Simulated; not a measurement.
System: zincblende HfN, space group F-43m (No. 216), 2 atoms in the primitive cell.

```cif
data_structure
_symmetry_space_group_name_H-M 'P 1'
_symmetry_Int_Tables_number 1
_cell_length_a 3.4716
_cell_length_b 3.4716
_cell_length_c 3.4716
_cell_angle_alpha 60.000
_cell_angle_beta 60.000
_cell_angle_gamma 60.000
_cell_volume 29.59
loop_
_atom_site_label
_atom_site_type_symbol
_atom_site_fract_x
_atom_site_fract_y
_atom_site_fract_z
_atom_site_occupancy
Hf1 Hf 0.00000 0.00000 0.00000 1
N1 N 0.25000 0.25000 0.25000 1
```

Level of theory: r2SCAN, built-in PAW, no spin polarisation, no spin-orbit coupling, 9×9×9 k mesh, 500 eV cutoff, Fermi-Dirac smearing of 0.05 eV.

What does the calculation give for the electronic structure? The path is Γ–X–W–K–Γ–L–U–W–L–K|U–X.

A metal: 1 band crosses the Fermi level along this path. Bands cross the Fermi level on Γ–X, K–Γ, Γ–L, L–U, W–L and L–K, and not on X–W, W–K, U–W and U–X. At X the nearest levels lie 1.26 eV below and 2.48 eV above the Fermi level.

Spin-orbit coupling is left out, which matters for Hf. The PAW data sets were made with another functional. The usual form of HfN is rocksalt.

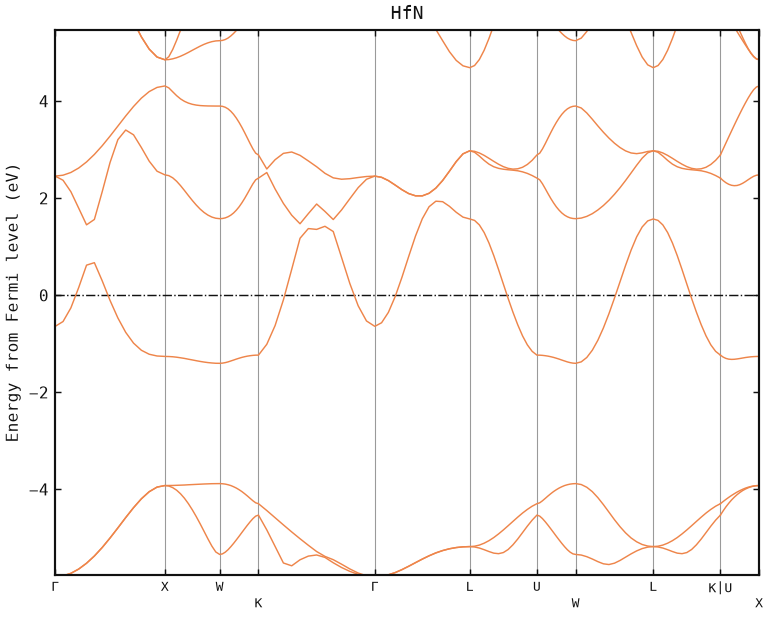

Band structure. Energies are counted from the Fermi level.

Run time: the r2SCAN band structure behind this (2 atoms in its input) needed 8.1 s on 2 threads of Arm Neoverse V1, with a peak memory of 0.4 GiB. Command: `dft run input.yaml --threads 2 --pin off --max-ram 5632MiB --backend cpu --events-out ev --progress --plain --runs-dir out`. The host was shared, and the program was a development build.
